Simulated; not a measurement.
Geometry relaxation of Zr3S2 (part 1 of 2)

System: Zr3S2 (R32, 5 atoms in the cell).
Method: DFT PBE, scalar-relativistic, plane waves, PAW, no spin polarisation.

The structure derives from a Materials Project entry.

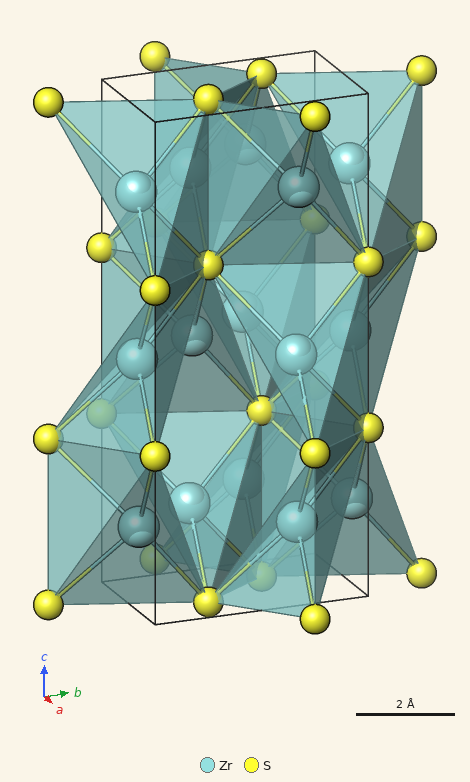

Fig. 1: The input geometry (polyhedral view of the cell 3 times as large as that of the calculation, set on its symmetry axes, seen slightly off an axis; polyhedra are completed across the faces of the cell). An atom can appear more than once, as a periodic image.

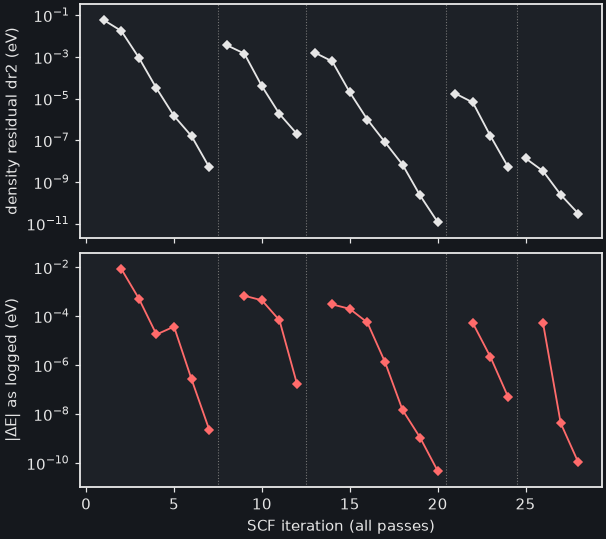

Fig. 2: Convergence of the self-consistent field: density residual dr2 and size of the energy change against the SCF iteration. The dotted lines part the SCF passes of the relaxation: geometry steps, rejected trials and re-solves on a re-selected basis. The 5 passes take 4 to 8 iterations each, 28 in all.

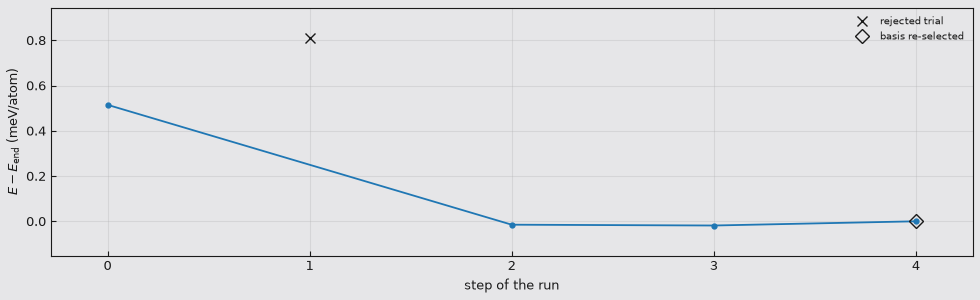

Fig. 3: Progress of the relaxation, step by step (the first geometry is step 0 here and step 1 in the log). The largest moves relative to the cell, 0.005 Å, are those of Zr1, Zr2 and Zr3. By element the largest moves are Zr 0.005 Å, S 0.002 Å. The volume changes by −0.7 %, with a = b 5.805 → 5.790 Å (−0.3 %), c 10.463 → 10.441 Å (−0.2 %). Among the contacts that change: Zr1–S4 2.617 → 2.608 Å. The space group stays R32 (No. 155). After 3 geometry steps the energy has fallen by 0.5 meV per atom. The largest force component goes from 0.068 to 0.0022 eV/Å. Pressure: −0.92 GPa at the start and −0.01 GPa at the end. The line search rejected the trial step at point 1 (counted from 0) and went back. A last SCF at the same geometry on a re-selected plane-wave basis shifts the energy by +0.0 meV per atom. (Atoms are counted from 1 in the order of the input.)

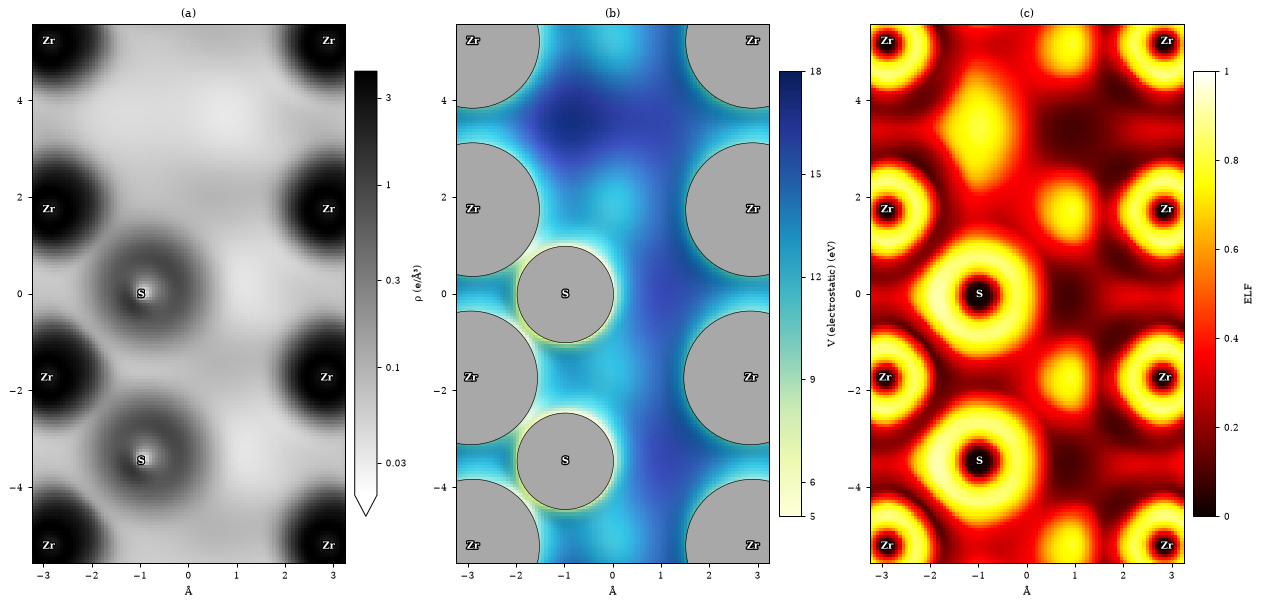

Fig. 4: (a) valence charge density (pseudo); (b) electrostatic potential (local pseudopotential plus Hartree) felt by an electron; (c) ELF on the (100) plane of the conventional cell. Grey discs, where drawn, cover atomic cores. Zr–S (2.60 Å): ρ at the midpoint is about 0.36 e/Å³; the ELF is about 0.25 at the midpoint; no shared pair; the contact is polar. Away from the nuclei the density in this plane falls to 0.05 e/Å³ at its lowest.  The strong features right at Zr lie inside the PAW spheres (semicore, d or f shells) and say nothing about bonding. Outside the cores the potential energy rises away from the atoms and is highest about 2.6 Å from the nearest atoms; outside the discs it spans about 12 eV, and its zero is arbitrary. In a PAW calculation such maps are meaningful between the atoms, not at the nuclei.

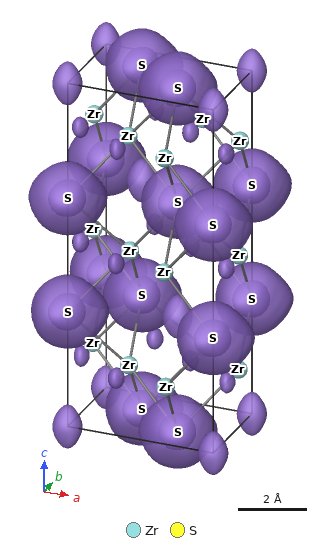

Fig. 5: Isosurface of the electron localisation function at 0.7 (purple), seen slightly off an axis. Only the valence region is drawn (cores and ρ < 0.01 e/Å³ removed). Sticks mark near contacts. The outline is the cell set on symmetry axes. Values along some short contacts: Zr–S (2.60 Å): the ELF is about 0.25 at the midpoint; a polar contact without a shared pair, in a metal.

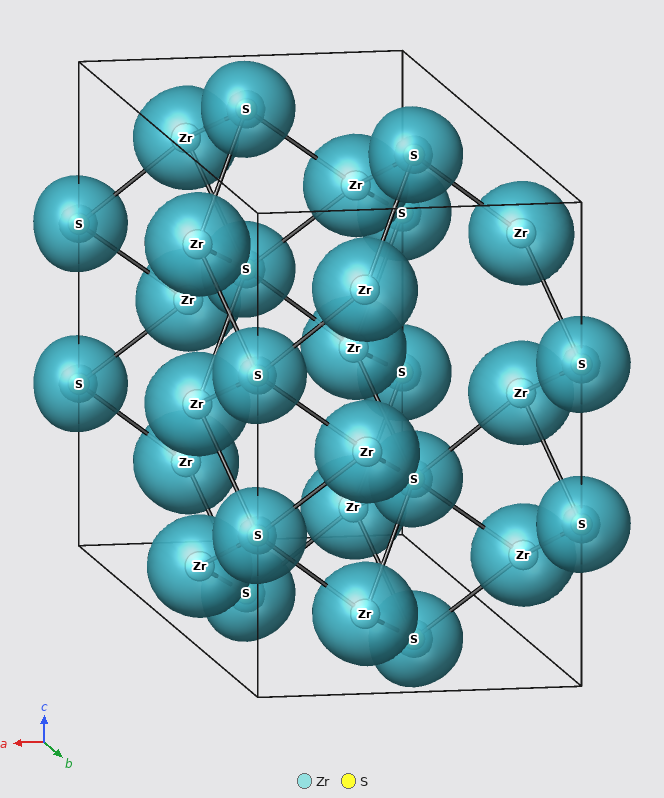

Fig. 6: Isosurface of the valence electron density at 0.8 e/Å³ (cyan), seen at an oblique angle. Sticks mark near contacts. The outline is the cell set on symmetry axes. At this value the density breaks into separate islands; it holds about 55 % of the electrons treated as valence (semicore included). It is pinched off along the Zr–S (2.60 Å) contacts. On the grid the lowest density along these lines, outside the cores, is 0.35 e/Å³ (Zr–S, 2.60 Å).

These pictures come from the run below.

### Input
```yaml
crystal:
  lattice:
    - [2.9025379727, 1.6757810799, 3.4877732718]
    - [-2.9025379727, 1.6757810799, 3.4877732718]
    - [0.0, -3.3515621597, 3.4877732718]
  atoms:
    - { symbol: Zr, position: [0.161273, 0.838727, 0.5] }
    - { symbol: Zr, position: [0.5, 0.161273, 0.838727] }
    - { symbol: Zr, position: [0.838727, 0.5, 0.161273] }
    - { symbol: S, position: [0.334977, 0.334977, 0.334977] }
    - { symbol: S, position: [0.665023, 0.665023, 0.665023] }
basis:
  ecutwfc: 420
kpoints:
  mp_grid: { grid: [12, 12, 12] }
hamiltonian:
  xc: pbe
scf:
  occupations: { method: gaussian, width: 0.1 }
output:
  forces: true
  stress: true
  eigenvalues: true
  write_density: true
  write_potential: true
  elf: true
  volumetric_format: npy
relax:
  adjacent_minimum: "off"
  f_tol: 0.005
  max_steps: 80
  cell: { stress_tol: 0.05 }
```

Command:
```bash
dft run input.yaml --threads 2 --pin off --max-ram 5120MiB --backend cpu --events-out ev --progress --plain --runs-dir out
```

### Output
```
Engine: dft, aarch64-unknown-linux-gnu
Pseudopotentials: kind: paw
Pseudopotential: Zr, paw, valence charge 12, recommended cutoff 420 eV (normal), Zr.paw
Pseudopotential: S, paw, valence charge 6, recommended cutoff 420 eV (normal), S.paw
Functional definition: PBE
  parameter kappa = 0.804
  parameter beta = 0.06672455060314922
  exchange = pbe_x(kappa = kappa, mu = beta*pi^2/3)
  correlation = pbe_c(beta = beta)
Crystal: 5 atoms, lattice volume = 101.788 Å³
Basis set: ecut = 420 eV, 1949 PW (Γ), exchange–correlation on 72×72×72 points (8 copies of the dense FFT grid, shifted against one another)
Bands: 29, of which v1, the nominal top of the filled ones, is band 24 counted from 1 (23 counted from 0)
Symmetry: 6 space group operations
Space group: R32 (ITA 155), of the structure as read, at distance tolerance 4.7e-5 Å
k-points: 189 of 1728 (time reversal used)
Non-local potential: Zr, projectors of the file, l = 0: 3, l = 1: 2, l = 2: 2, l = 3: 2
Non-local potential: S, projectors of the file, l = 0: 2, l = 1: 2, l = 2: 2
PAW form: soft (Blöchl's): semilocal exchange-correlation on the pseudo side does not see the compensation charge
PAW one-centre angular grid: Zr, 590 points (default); XC on 64 Gauss nodes
PAW one-centre angular grid: S, 110 points (default); XC on 64 Gauss nodes
Initial density: superposition of atomic densities (neutral atoms: chi_scale 0, normalization atom), corrected by the library's trained network
Initial wavefunctions: pseudopotential atomic-orbital guess
Functional: x = pbe(κ = 0.804, μ = 0.2195149727645171), c = pbe(β = 0.06672455060314922)
SCF iter   1: F=—  HF=-14361.105719 eV  |F-HF|=—  |Δ(HF+E_count)|=         —  Δρ=6.70e-3  dr2=5.89e-2  ethr=1.77e-3  ⟨swp⟩=4.7  Hψ=22518  notcnv=0
preconditioner: auto → Kerker (q_TF=auto, 2.407 Å⁻¹)  [metal: Δε(μ)=0.002 eV  Ē_g=6.616 eV  σ=0.100 eV  W_gap=0.01  n_scr=20 (ndim 8)  ℏωp=18.0 eV  f_vac=0.000  D(μ)=2.30/eV (n_scr^D=14)]
SCF iter   2: F=—  HF=-14361.097200 eV  |F-HF|=—  |Δ(HF+E_count)|=   8.52e-3  Δρ=3.76e-3  dr2=1.77e-2  ethr=1.23e-4  ⟨swp⟩=1.0  Hψ=7013  notcnv=0
SCF iter   3: F=—  HF=-14361.096680 eV  |F-HF|=—  |Δ(HF+E_count)|=   5.20e-4  Δρ=7.87e-4  dr2=9.21e-4  ethr=3.68e-5  ⟨swp⟩=2.0  Hψ=7355  notcnv=0
SCF iter   4: F=—  HF=-14361.096698 eV  |F-HF|=—  |Δ(HF+E_count)|=   1.78e-5  Δρ=1.65e-4  dr2=3.16e-5  ethr=1.92e-6  ⟨swp⟩=2.0  Hψ=7268  notcnv=0
SCF iter   5: F=—  HF=-14361.096661 eV  |F-HF|=—  |Δ(HF+E_count)|=   3.72e-5  Δρ=3.35e-5  dr2=1.48e-6  ethr=6.58e-8  ⟨swp⟩=2.0  Hψ=7473  notcnv=0
SCF iter   6: F=—  HF=-14361.096661 eV  |F-HF|=—  |Δ(HF+E_count)|=   2.59e-7  Δρ=9.67e-6  dr2=1.58e-7  ethr=3.09e-9  ⟨swp⟩=2.2  Hψ=9681  notcnv=0
SCF iter   7: F=-14361.096661 eV  HF=-14361.096661 eV  |F-HF|=3.51e-10  |Δ(HF+E_count)|=   2.32e-9  Δρ=2.07e-6  dr2=5.18e-9  ethr=2.08e-10  ⟨swp⟩=9.4  Hψ=34366  notcnv=0
SCF 1 converged in 7 iterations: F = -14361.096661 eV  dr2 = 5.18e-9
  greatest PAW one-centre occupation: 0.996 electrons in one spin orbital (limit 2), on the Zr atom at site 2 (counted from 0), in its partial waves of l = 0
relax step   1: F+E_penalty+E_count = -14361.09666093 eV  Δ(F+E_penalty+E_count) = +0.000e0 eV  max|allowed force component| = 6.759e-2 eV/Å  Δτ_max = 0.0000 Å  P = -0.916 GPa  Ω = 101.788 Å³  (7 SCF iters, dr2 threshold 1.00e-7 eV, accepted)
Crystal: 5 atoms, lattice volume = 100.292 Å³
Basis set: ecut = 420 eV, 1937 PW (Γ), exchange–correlation on 72×72×72 points (8 copies of the dense FFT grid, shifted against one another)
Initial density: handed on by an earlier stage of this run
Initial wavefunctions: those handed on with the density
iter 1 solved again at ethr=7.47e-6 eV; its pass at ethr=3.10e-3 eV (dr2=3.59e-3 eV) is discarded
SCF iter   1: F=—  HF=-14361.096367 eV  |F-HF|=—  |Δ(HF+E_count)|=         —  Δρ=1.35e-3  dr2=3.67e-3  ethr=7.47e-6  ⟨swp⟩=1.0  Hψ=29893  notcnv=0
preconditioner: auto → Kerker (q_TF=auto, 2.413 Å⁻¹)  [metal: Δε(μ)=0.001 eV  Ē_g=6.597 eV  σ=0.100 eV  W_gap=0.00  n_scr=20 (ndim 8)  ℏωp=18.2 eV  f_vac=0.000  D(μ)=2.32/eV (n_scr^D=14)]
SCF iter   2: F=—  HF=-14361.095687 eV  |F-HF|=—  |Δ(HF+E_count)|=   6.80e-4  Δρ=7.98e-4  dr2=1.45e-3  ethr=7.47e-6  ⟨swp⟩=1.0  Hψ=5481  notcnv=0
SCF iter   3: F=—  HF=-14361.095243 eV  |F-HF|=—  |Δ(HF+E_count)|=   4.44e-4  Δρ=1.48e-4  dr2=3.97e-5  ethr=3.03e-6  ⟨swp⟩=2.0  Hψ=7543  notcnv=0
SCF iter   4: F=—  HF=-14361.095176 eV  |F-HF|=—  |Δ(HF+E_count)|=   6.75e-5  Δρ=3.24e-5  dr2=1.83e-6  ethr=8.27e-8  ⟨swp⟩=2.8  Hψ=7838  notcnv=0
SCF iter   5: F=-14361.095175 eV  HF=-14361.095176 eV  |F-HF|=6.19e-8  |Δ(HF+E_count)|=   1.65e-7  Δρ=1.11e-5  dr2=2.01e-7  ethr=1.04e-9  ⟨swp⟩=10.5  Hψ=39467  notcnv=0
SCF 2 converged in 5 iterations: F = -14361.095175 eV  dr2 = 2.01e-7
  greatest PAW one-centre occupation: 0.996 electrons in one spin orbital (limit 2), on the Zr atom at site 1 (counted from 0), in its partial waves of l = 0
relax step   2: F+E_penalty+E_count = -14361.09517549 eV  Δ(F+E_penalty+E_count) = +1.485e-3 eV  max|allowed force component| = 9.772e-2 eV/Å  Δτ_max = 0.0115 Å  P = +0.973 GPa  Ω = 100.292 Å³  energy of the carried Pulay correction = +1.965e-4 eV  (5 SCF iters, dr2 threshold 5.00e-7 eV, rejected (line search))
Crystal: 5 atoms, lattice volume = 101.072 Å³
iter 1 solved again at ethr=3.57e-6 eV; its pass at ethr=3.10e-3 eV (dr2=1.71e-3 eV) is discarded
```
